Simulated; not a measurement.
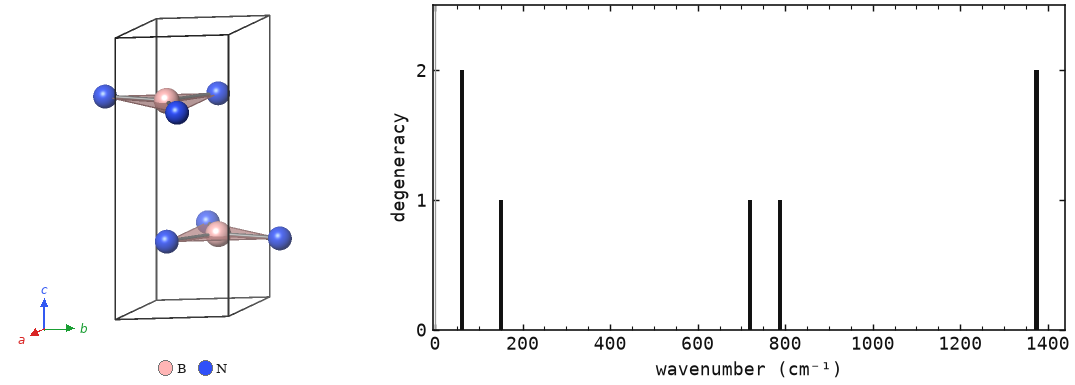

The figure shows the zone-centre optical phonon frequencies (the three acoustic modes are left out) for BN, space group P6_3/mmc (No. 194). The conventional cell is drawn beside the plot.

Starting cell:
```cif
data_structure
_symmetry_space_group_name_H-M 'P 1'
_symmetry_Int_Tables_number 1
_cell_length_a 2.4985
_cell_length_b 2.4985
_cell_length_c 6.2492
_cell_angle_alpha 90.000
_cell_angle_beta 90.000
_cell_angle_gamma 120.000
_cell_volume 33.78
loop_
_atom_site_label
_atom_site_type_symbol
_atom_site_fract_x
_atom_site_fract_y
_atom_site_fract_z
_atom_site_occupancy
B1 B 0.33333 0.66667 0.25000 1
B2 B 0.66667 0.33333 0.75000 1
N1 N 0.33333 0.66667 0.75000 1
N2 N 0.66667 0.33333 0.25000 1
```

Method: harmonic phonon frequencies at the zone centre with atoms at rest in the given cell, without the long-range term of polar modes, the three translations left out, imaginary frequencies are negative; plane waves with PAW datasets, Γ-centred k mesh. Level: PBEsol, no spin polarisation.

- wave cutoff: 420 eV
- k mesh: 12×12×4
- occupations: fixed
- pressure: 3 GPa
- phonon method: linear response

This calculation gives: highest mode 1374.3 cm⁻¹ and lowest optical mode 61.6 cm⁻¹.

Now the cell is compressed by 14.0 % in volume, to 7.27 Å³/atom, with shape and atoms relaxed (pressure 15 GPa against 3). How do these quantities change?

The highest mode rises from 1374.3 to 1417.2 cm⁻¹ (+3.1 %) and the lowest optical mode rises from 61.6 to 114.0 cm⁻¹ (+85 %). The shift of the highest mode amounts to a Grüneisen parameter of 0.20.

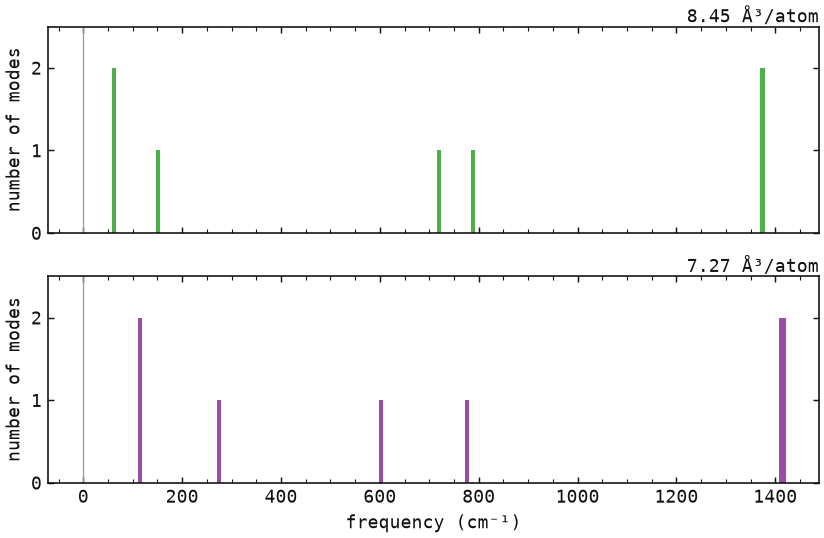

The two results together.

Run times: of two timed runs behind this (PBEsol phonon), the shorter took 75 s of wall time and the longer 1.9 min, on one thread of Arm Neoverse N1. Launch command: `dft run input.yaml --threads 1 --pin off --max-ram 1228MiB --backend cpu --events-out ev --progress --plain --runs-dir out`. The hosts were shared, and the program was a development build.
